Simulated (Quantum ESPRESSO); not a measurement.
## PbSe: 7 runs along one coordinate

System: PbSe (Pm-3m, 2 atoms in the cell).
Method: Kohn-Sham DFT of a periodic cell, PBE, SSSP 1.3 efficiency PBE, no spin polarisation (Quantum ESPRESSO 7.5).

The 7 runs differ only in the geometry, by an even scaling of the cell at fixed fractional positions. The structure derives from a Materials Project entry.

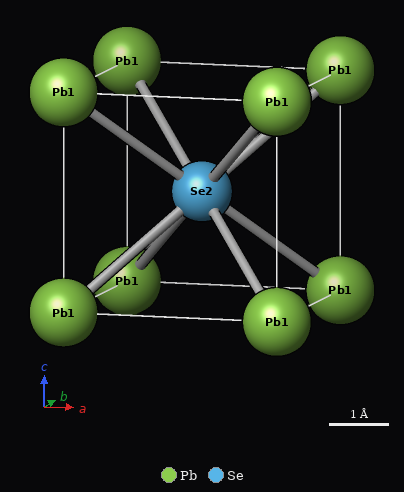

Figure 1. The structure of run 4 (ball-and-stick view of the cell of the calculation, seen slightly off an axis; atoms are numbered from 1 in the order of the input). An atom can appear more than once, as a periodic image.

### Input of run 4
```
&CONTROL
  calculation = 'scf'
  prefix = 'pwscf'
  outdir = './tmp'
  pseudo_dir = './pseudo'
  tprnfor = .true.
  tstress = .true.
  disk_io = 'nowf'
/
&SYSTEM
  ibrav = 0
  nat = 2
  ntyp = 2
  ecutwfc = 55
  ecutrho = 440
  nbnd = 16
  occupations = 'smearing'
  smearing = 'fd'
  degauss = 0.00367493
/
&ELECTRONS
  conv_thr = 4d-10
  electron_maxstep = 120
  mixing_beta = 0.5
/
ATOMIC_SPECIES
Pb   207.2000 Pb.pbe-dn-kjpaw_psl.0.2.2.UPF
Se    78.9710 Se_pbe_v1.uspp.F.UPF
CELL_PARAMETERS angstrom
   3.7843220000    0.0000000000    0.0000000000
   0.0000000000    3.7843220000    0.0000000000
   0.0000000000    0.0000000000    3.7843220000
ATOMIC_POSITIONS crystal
Pb     0.0000000000    0.0000000000    0.0000000000
Se     0.5000000000    0.5000000000    0.5000000000
K_POINTS automatic
7 7 7 0 0 0
```

Command:
```bash
OMP_NUM_THREADS=1 pw.x -in pw.in > pw.out
```

Run 3 differs from it as follows:
```diff
-   3.7843220000    0.0000000000    0.0000000000
-   0.0000000000    3.7843220000    0.0000000000
-   0.0000000000    0.0000000000    3.7843220000
+   3.7589231005    0.0000000000    0.0000000000
+   0.0000000000    3.7589231005    0.0000000000
+   0.0000000000    0.0000000000    3.7589231005
```

### Results, with one run withheld

```tsv
run	volume per atom (Å³)	free energy per atom, from the lowest run given (meV)	pressure (GPa)
1	25.472	15.39	3.24
2	26.014	6.32	1.95
3	26.556	?	?
4	27.098	0.00	−0.20
5	27.640	1.89	−1.09
6	28.182	6.65	−1.90
7	28.724	14.00	−2.63
```

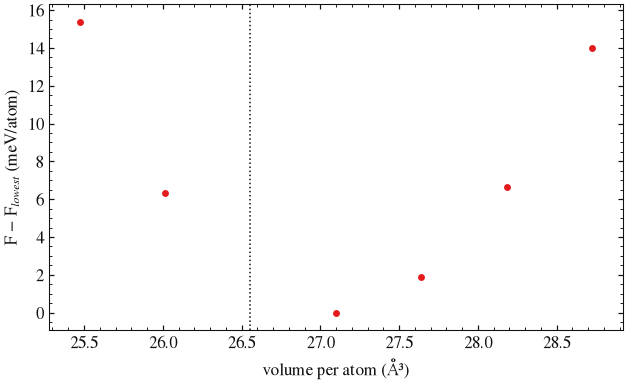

Figure 2. Free energy per atom of the runs given; the dotted line marks run 3.

Fit the runs given and predict run 3.

A cubic polynomial in V^(−2/3) (the Birch–Murnaghan form), fitted to the 6 runs given, misses them by at most 0.01 meV per atom. With x = V^(−2/3) − 0.11071 Å⁻², it reads F = 0.039783 − 423.48 x + 7.4137e+05 x² + 2.6283e+06 x³ (meV per atom). At run 3 it gives 1.34 meV per atom, and the run itself gives 1.34. The slope of the fit gives a pressure −dF/dV of 0.91 GPa there, and the run prints 0.81 GPa. The two needn't agree exactly: the fit is approximate, and the printed stress is taken on a finite basis. The fit has its minimum at 27.042 Å³ per atom, where V d²F/dV² gives 48.2 GPa: the bulk modulus at this level, since symmetry fixes the shape and the positions.

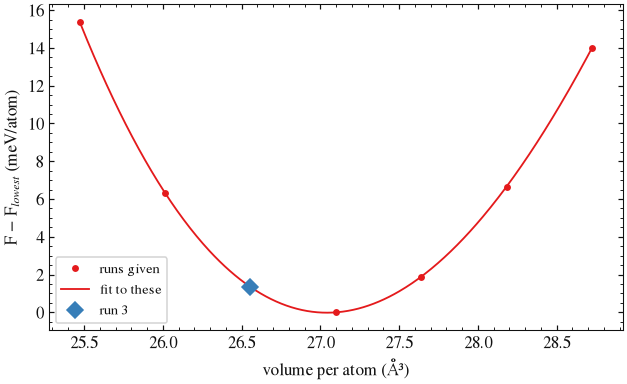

Figure 3. The fit and the withheld run.

### Some lines of the output (run 3)
```
[...]
     total energy              =    -914.16371183 Ry
     total energy              =    -914.19861063 Ry
     total energy              =    -914.20445633 Ry
     total energy              =    -914.20571823 Ry
     total energy              =    -914.20573166 Ry
     total energy              =    -914.20574015 Ry
     total energy              =    -914.20574136 Ry
     total energy              =    -914.20574142 Ry
     total energy              =    -914.20574144 Ry
     the Fermi energy is     8.8858 ev
!    total energy              =    -914.20574144 Ry
     The total energy is F=E-TS. E is the sum of the following terms:
     Computing stress (Cartesian axis) and pressure
          total   stress  (Ry/bohr**3)                   (kbar)     P=        8.12
```

Notes: Spin–orbit coupling is left out, which matters for Pb.

Timing: 7 timed runs behind this (PBE single point; inputs of 2 atoms) took 25 to 45 s of wall time each (median 27 s), on one thread of Intel Xeon Platinum 8488C (Sapphire Rapids). The hosts were shared, so the times are rough.
